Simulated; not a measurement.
System: CdBiBrO$_{2}$, space group I4mm, 5 atoms in the cell, biaxial (xy) strain −2.4%.

```yaml
crystal:
  lattice:
    - [-1.89601, 1.89601, 6.20319]
    - [1.89601, -1.89601, 6.20319]
    - [1.89601, 1.89601, -6.20319]
  atoms:
    - { symbol: Cd, position: [0.84991, 0.84991, 0.00000] }
    - { symbol: Bi, position: [0.16453, 0.16453, 0.00000] }
    - { symbol: Br, position: [0.48141, 0.48141, 0.00000] }
    - { symbol: O, position: [0.75208, 0.25208, 0.50000] }
    - { symbol: O, position: [0.25208, 0.75208, 0.50000] }
```

Level of theory: DFT, r2SCAN, plane waves, PAW, no spin polarisation, 10×10×10 k mesh.

Predict the main features of the density of states.

There is a gap; over the k points computed it is 1.83 eV (indirect; the smallest direct gap is 2.43 eV). Within the window shown, the tallest peak of the filled states lies 1.5 eV under the valence-band top, at about 6.6 states per eV and cell.

The cell is at 5 GPa in this functional. Spin-orbit coupling is left out, which matters for Bi.

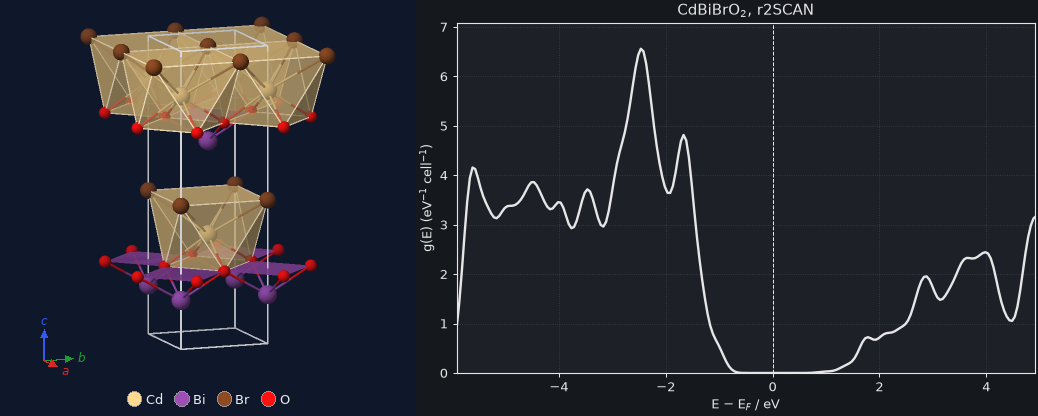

Density of states, beside the structure. Energies are counted from the Fermi level, put mid-gap where there is a gap. The curve is built from the levels of the k mesh with Gaussians 0.3 eV wide, which also blur the band edges.

Time and hardware: the r2SCAN single point behind this (5 atoms in its input) took 20 s (wall time) on 4 threads of Arm Neoverse V1. Command: `dft run input.yaml --threads 4 --pin off --max-ram 4608MiB --backend cpu --events-out ev --progress --plain --runs-dir out`. The host was shared, and the program was a development build.
